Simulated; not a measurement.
## ZrC: geometry relaxation (part 2 of 2)

Continued. System: ZrC (2 atoms in the cell). Method: DFT PBEsol, scalar-relativistic, plane waves, PAW, no spin polarisation; cutoff 420 eV, 11×11×14 k-mesh, Gaussian smearing of 0.1 eV. The structure derives from an entry of the Crystallography Open Database. It belongs to a series of runs on one base structure; here: film's bulk on the substrate's plane, third vector and atoms relaxed.

Geometry of the input (Å; fractional positions):
```
3.2189  0.0000  0.0000
0.0000  3.2189  0.0000
1.6094  1.6094  2.4066
Zr 0.0000  0.0000  0.0000
C  0.5000  0.5000  0.0000
```

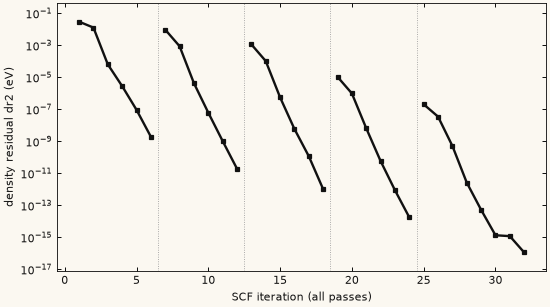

Figure 1. Convergence of the self-consistent field: density residual dr2 against the SCF iteration. The dotted lines part the SCF passes of the relaxation: geometry steps, rejected trials and re-solves on a re-selected basis. The 5 passes take 6 to 8 iterations each, 32 in all.

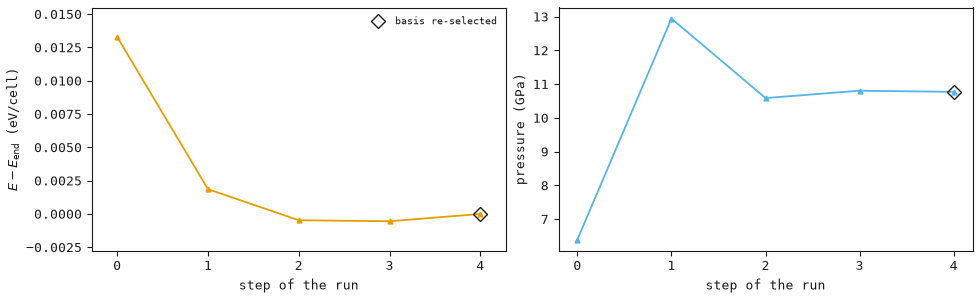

Figure 2. Progress of the relaxation, step by step (the first geometry is step 0 here and step 1 in the log).

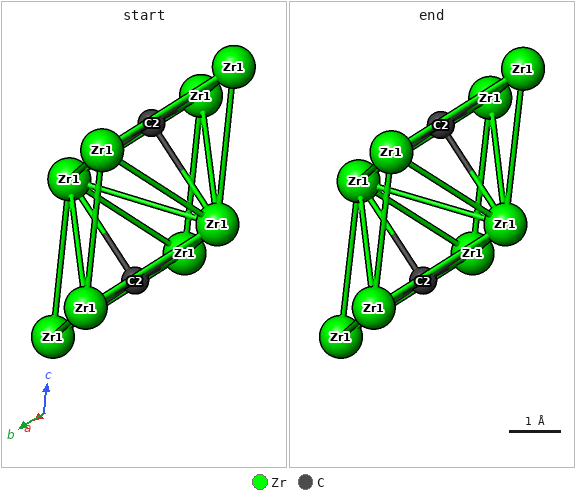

Figure 3. Before (left) and after (right) the relaxation, at one scale (ball-and-stick view of the reduced cell, seen at an oblique angle). After 3 geometry steps the energy has fallen by 13.8 meV per cell of the calculation. All forces vanish by symmetry, so only the cell relaxes. Pressure: 6.39 GPa at the start and 10.77 GPa at the end. No atom moves by more than 0.005 Å relative to the cell. Cell: a = b stay at 3.219 Å, c 3.312 → 3.280 Å (−1.0 %), α 119.1° → 119.4°, β 119.1° → 119.4°. Volume −1.9 %. Among the contacts that change: Zr1–C2 2.407 → 2.360 Å, Zr1–Zr1 3.312 → 3.279 Å. The space group, which depends on the tolerance, stays I4/mmm (No. 139). A last SCF at the same geometry on a re-selected plane-wave basis shifts the energy by +0.5 meV per cell of the calculation. (Atoms are counted from 1 in the order of the input.)

```
basis re-selected at this cell: Δ(F+E_penalty+E_count) = +5.460e-4 eV, ΔP = -0.034 GPa vs the last step (what re-selecting the basis moved, of the pressure what is left beyond the Pulay correction that the steps carried, after the strain that the cell walked since its last selection, with what the two solves' SCF thresholds leave and, on support functions, any second-order correction that the steps lacked; it is no measure of the basis error at this ecutwfc). This SCF's stress stands 8.10e-2 GPa from its target on what of the cell is left free (relax.cell.stress_tol is 1.00e-1 GPa) and its largest allowed force component is 2.96e-30 eV/Å (relax.f_tol is 1.00e-2 eV/Å): within both
SCF converged after 8 iterations
Free energy (F): -4377.112006 eV
Harris-Foulkes:  -4377.112006 eV  (|F-HF|=9.09e-13)
Internal energy: -4377.110342 eV  (E = F + TS)
E sigma→0 (E₀):  -4377.111174 eV
Entropy (-TS):   -0.001663 eV (-0.832 meV/atom)
Fermi energy:    15.793876 eV
--- Per-component energies (eV) ---
  E_band       = -32.560372
  E_kinetic    = 426.290259
  E_local      = -565.623134  (includes V_loc(G=0)·N_el)
  E_nonlocal   = 106.489043
  E_hartree    = 170.460482
  E_xc         = -211.107236
  E_vxc        = -253.558079  (∫ρ·V_xc dr)
  E_paw        = -2994.485812  (= ΣΔE_a)
  E_vpaw       = -87.079453  (= ΣTr[D̂ρ^β])
  E_aug_tail   = 0.000028  (compensation charges beyond the density's cutoff)
  E_ewald      = -1309.320793
  E_core_change = 0.186821  (= ΣΔE_core)
  E_smearing   = -0.001663  (= −TS)
  E_closure    = -0.000000  (closes the sum)
  Σ components = -4377.112006   (vs F -4377.112006, Δ=0.00e0)
--- Forces (eV/Å), atoms counted from 1 ---
  atom   1  Zr    -0.00000000     0.00000000     0.00000000
  atom   2  C     -0.00000000     0.00000000     0.00000000
  max |Σ_I F_I| component: 6.71e-30 eV/Å
--- Stress (GPa, compression-positive) ---
       16.195077      -0.057344       0.019463
       -0.057344      16.195077       0.019463
        0.019463       0.019463      -0.073363
  P = ⅓ Tr σ = 10.7723 GPa (107.723 kbar)
--- Band table (eV; the first three rows and the last of 468) ---
  k-point 0: bands = ["-31.9715", "-9.6820", "-9.6630", "-9.6625", "4.2807", "16.5893", "16.5948", "16.8110", "16.8111", "16.9825", "16.9829", "18.4497"]
  k-point 1: bands = ["-31.9633", "-9.7346", "-9.6791", "-9.6785", "4.4328", "15.3192", "16.2278", "16.2280", "16.3817", "17.7935", "17.7938", "19.0363"]
  k-point 2: bands = ["-31.9404", "-9.8767", "-9.7238", "-9.7232", "4.8311", "13.7416", "15.8135", "15.8138", "15.8653", "18.8527", "18.8529", "19.2255"]
  k-point 467: bands = ["-31.7837", "-10.5791", "-10.0803", "-10.0269", "5.4632", "13.6488", "13.9462", "15.6361", "15.9490", "20.7851", "21.6659", "22.0262"]
--- Relaxed structure (4 steps of the walk, 4 accepted, 1 SCFs on fresh bases) ---
  F+E_penalty+E_count = -4377.11200555 eV   max|allowed force component| = 2.958e-30 eV/Å   (the final SCF, on the basis selected at the relaxed cell)
  cell:  # Å, volume = 24.4572 Å³
    - [3.2188795813403903, -2.275961056801374e-8, 0.0003827804742352599]
    - [-2.275961056801374e-8, 3.2188795813403903, 0.00038278047423526655]
    - [1.6097259713269705, 1.6097259713269705, 2.360842200014188]
  atoms:
    - { symbol: Zr, position: [2.0782404712254332e-46, 2.991615377517523e-35, -4.1564809424508664e-46] }
    - { symbol: C, position: [0.49999999999999994, 0.49999999999999994, 2.710505431213761e-20] }
```

## Trajectory as extended XYZ (Å, eV, eV/Å), 5 frames, from step=1 to step=5
```
2
Lattice="3.2189 0.0000 0.0000 0.0000 3.2189 0.0000 1.6094 1.6094 2.4066" Properties=species:S:1:pos:R:3:forces:R:3 step=1 energy=-4377.09872 pressure_GPa=6.39
Zr    0.0000    0.0000    0.0000    0.0000   0.0000   0.0000
C     1.6094    1.6094    0.0000    0.0000   0.0000   0.0000
2
Lattice="3.2189 0.0000 0.0016 0.0000 3.2189 0.0016 1.6106 1.6106 2.3422" Properties=species:S:1:pos:R:3:forces:R:3 step=2 energy=-4377.11014 pressure_GPa=12.94
Zr    0.0000    0.0000    0.0000    0.0000   0.0000   0.0000
C     1.6094    1.6094    0.0016    0.0000   0.0000   0.0000
2
Lattice="3.2189 0.0000 -0.0007 0.0000 3.2189 -0.0007 1.6089 1.6089 2.3619" Properties=species:S:1:pos:R:3:forces:R:3 step=3 energy=-4377.11248 pressure_GPa=10.59
Zr    0.0000    0.0000    0.0000    0.0000   0.0000   0.0000
C     1.6094    1.6094   -0.0007    0.0000   0.0000   0.0000
2
Lattice="3.2189 0.0000 0.0004 0.0000 3.2189 0.0004 1.6097 1.6097 2.3608" Properties=species:S:1:pos:R:3:forces:R:3 step=4 energy=-4377.11255 pressure_GPa=10.81
Zr    0.0000    0.0000    0.0000    0.0000   0.0000   0.0000
C     1.6094    1.6094    0.0004    0.0000   0.0000   0.0000
2
Lattice="3.2189 0.0000 0.0004 0.0000 3.2189 0.0004 1.6097 1.6097 2.3608" Properties=species:S:1:pos:R:3:forces:R:3 step=5 energy=-4377.11201 pressure_GPa=10.77
Zr    0.0000    0.0000    0.0000    0.0000   0.0000   0.0000
C     1.6094    1.6094    0.0004    0.0000   0.0000   0.0000
```

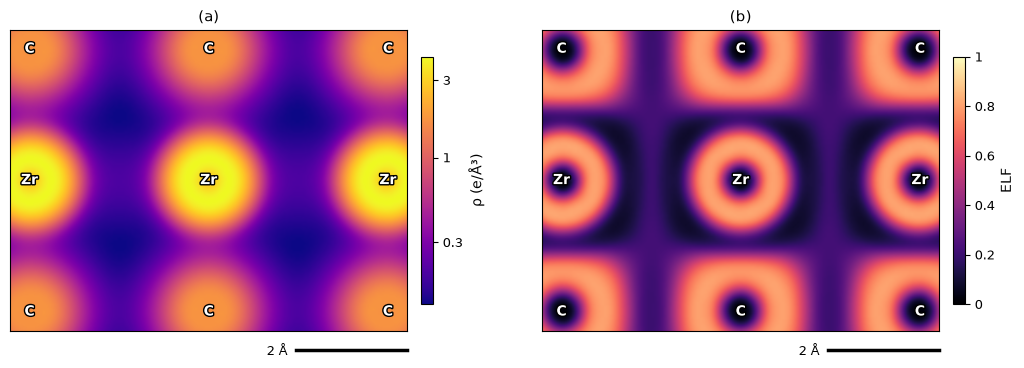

Figure 4. (a) valence electron density; (b) ELF on the (010) plane of the conventional cell. Atoms in the plane: Zr and C. Zr–Zr (3.22 Å): the density is about 0.19 e/Å³ at the midpoint; the ELF is about 0.20 at the midpoint (no localised pair between them). Zr–C (2.36 Å): ρ is about 0.44 e/Å³ halfway; the ELF is about 0.20 at the midpoint; no shared pair; the contact is polar. Away from the nuclei the density in this plane falls to 0.12 e/Å³ at its lowest. The strong features right at Zr lie inside the PAW spheres (semicore, d or f shells) and say nothing about bonding. The fields are those of the smooth PAW valence density.

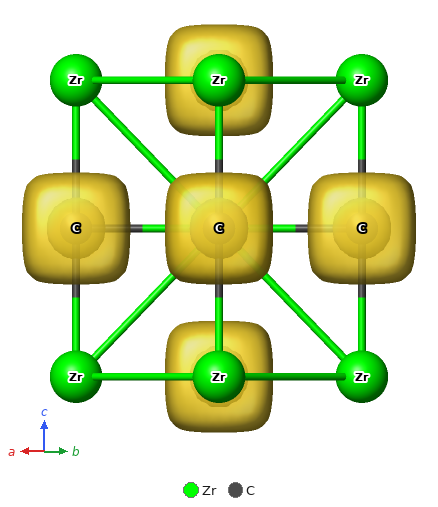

Figure 5. Isosurface of the ELF at 0.65 (yellow), seen along [110]. Only the valence region is drawn (cores and ρ < 0.01 e/Å³ removed). Sticks mark near contacts. The outline is the cell set on symmetry axes. Profiles from the grid: Zr–C (2.28 Å): the ELF peaks at about 0.80 in the valence shell of C, 0.7 Å from its nucleus, and drops to about 0.25 between the two atoms (a polar contact without a shared pair, in a metal). Zr–Zr (3.22 Å): the ELF is about 0.20 at the midpoint (no localised pair between them).

## Summary

- outcome: converged
- space group (tolerance 0.01 Å): I4/mmm (139)
- electrons treated: 16
- free energy: −4377.1120 eV
- Fermi energy: 15.794 eV
- gap on the k-point mesh: none (metallic)
- pressure: 10.77 GPa
- final volume: 24.46 Å³
- largest force (length of the vector) at the end: under 0.001 eV/Å
- final cell: a = 3.219 Å, b = 3.219 Å, c = 3.280 Å, α = 60.60°, β = 60.60°, γ = 90.00°
- hardware: 2 threads of Arm Neoverse N1, 24 GiB of memory available, shared host
- wall time: 46 s (CPU time 89 s)
- peak memory: 0.45 GiB

## Notes

The program warns: the k-point mesh lowers the symmetry that the run can use.
